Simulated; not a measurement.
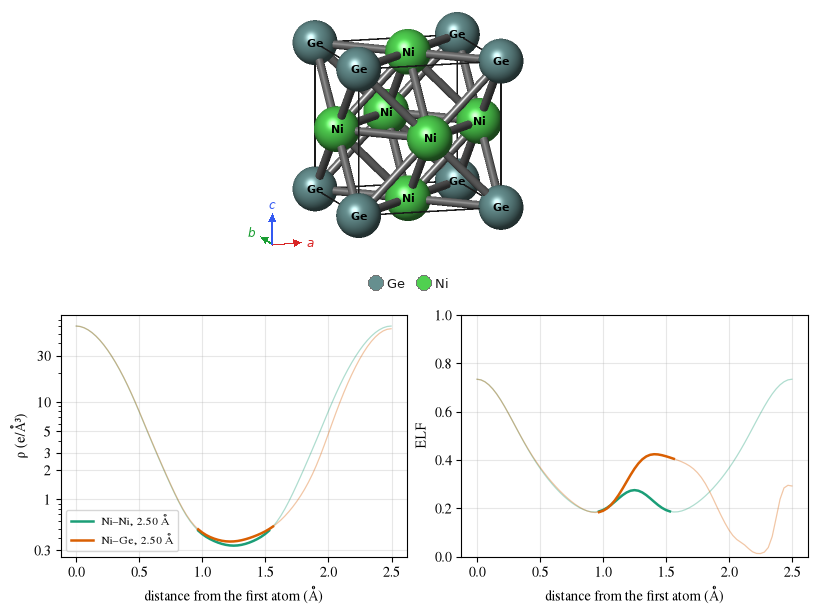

Ni₃Ge. Valence electron density and ELF along straight lines between neighbouring atoms. Thin, pale parts lie inside the atomic spheres. The structure is drawn too.

Space group Pm-3m; a cell that goes back to a database of computed crystals (as listed there, or changed since), not necessarily the ambient phase; computed pressure about 32 GPa in this cell; spin-polarised.

These are results of Kohn-Sham DFT of a periodic cell, PBEsol, built-in PAW, not measurements.

Core electrons are frozen (PAW), and the valence fields are smoothed inside the atomic spheres.

**What can be read from the curves?**

Ni–Ni (2.50 Å): ρ at the midpoint is about 0.33 e/Å³; the ELF is about 0.30 at the midpoint: no localised pair shows between them.
Ni–Ge (2.50 Å): ρ at the midpoint is about 0.37 e/Å³; the ELF is about 0.35 at the midpoint.

Run time: the PBEsol single point behind this (4 atoms in its input) needed 3.4 s of wall time on 2 threads of Arm Neoverse V2, with a peak memory of 0.35 GiB. The host was shared, and the program was a development build.
